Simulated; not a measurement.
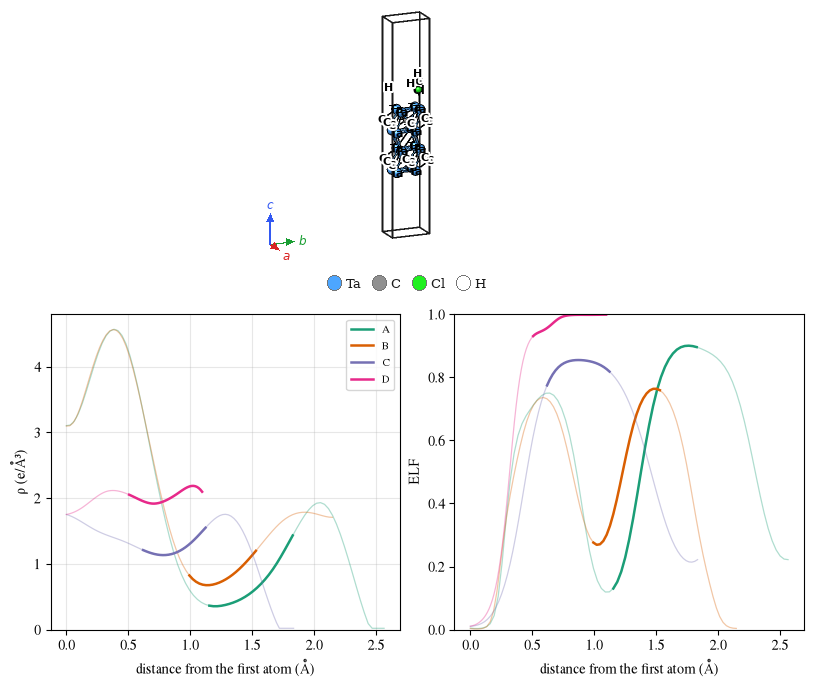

*Ta$_{16}$H$_{3}$C$_{9}$Cl (slab). Valence pseudo-density and ELF along straight lines between neighbouring atoms. Thin, pale parts lie inside the atomic spheres. The structure is drawn too.*

Relaxed with some atoms held in place (force components of up to 0.7 eV/Å remain on those).

These are results of DFT PBE+D3(BJ), scalar-relativistic, plane waves, PAW, not measurements.

In a PAW calculation such maps are meaningful between the atoms, not at the nuclei.

```xyz
29
Lattice="6.1952 0.0000 0.0000 -3.0976 5.3652 0.0000 0.0000 0.0000 27.1414" Properties=species:S:1:pos:R:3 pbc="T T T"
Ta    1.5488    0.8942    7.9999
Ta    0.0000    3.5768    7.9999
Ta    4.6463    0.8942    7.9999
Ta    3.0976    3.5768    7.9999
C     0.0000    0.0000    9.2509
C    -1.5488    2.6826    9.2509
C     3.0976    0.0000    9.2509
C     1.5488    2.6826    9.2509
Ta    0.0000    1.7884   10.5018
Ta   -1.5488    4.4710   10.5018
Ta    3.0976    1.7884   10.5018
Ta    1.5488    4.4710   10.5018
Ta    1.5471    0.8968   12.9603
Ta    0.0043    3.5804   12.9725
Ta    4.6456    0.8887   12.9673
Ta    3.0906    3.5791   12.9741
C     3.0921    5.3608   14.2142
C     4.6460    2.6817   14.1987
C     0.0037    5.3632   14.2093
C     1.5474    2.6893   14.2270
Ta   -0.0078    1.7823   15.4038
Ta   -1.5454    4.4693   15.4079
Ta    3.1053    1.7817   15.4063
Ta    1.5457    4.4784   15.4947
C     0.2004    4.5530   18.8964
Cl    1.7886    4.2379   18.0357
H    -0.4991    3.7954   18.5216
H     0.3890    4.4662   19.9720
H     2.9792    0.1909   18.5929
```

Question: Which curve belongs to which contact (C–Cl, C–H, Ta–C and Ta–Cl)? The first atom named is at distance zero.

Answer: Curve A: Ta–Cl (2.56 Å): ρ is about 0.37 e/Å³ halfway; the ELF peaks at about 0.90 in the valence shell of Cl, 0.8 Å from its nucleus, and is about 0.30 at the midpoint (no localised pair shows between them). Curve B: Ta–C (2.15 Å): ρ is about 0.7 e/Å³ halfway; the ELF peaks at about 0.75 in the valence shell of C, 0.6 Å from its nucleus, and is about 0.30 at the midpoint. Curve C: C–Cl (1.83 Å): the density is about 1.2 e/Å³ at the midpoint; the ELF peaks at about 0.85 between the atoms. Curve D: C–H (1.10 Å): ρ is about 2 e/Å³ halfway; the ELF climbs to about 1 towards the hydrogen, as it does in any bond to H; an ordinary covalent bond to hydrogen.

The PBE+D3(BJ) relaxation behind this (29 atoms in its input) needed 7.2 min (wall time) on 4 threads of Intel Xeon 6975P-C (Granite Rapids), with a peak memory of 3.3 GiB. Launch command: `dft run input.yaml --threads 4 --pin off --max-ram 10240MiB --backend cpu --events-out ev --progress --plain --runs-dir out`. The host was shared, and the program was a development build.
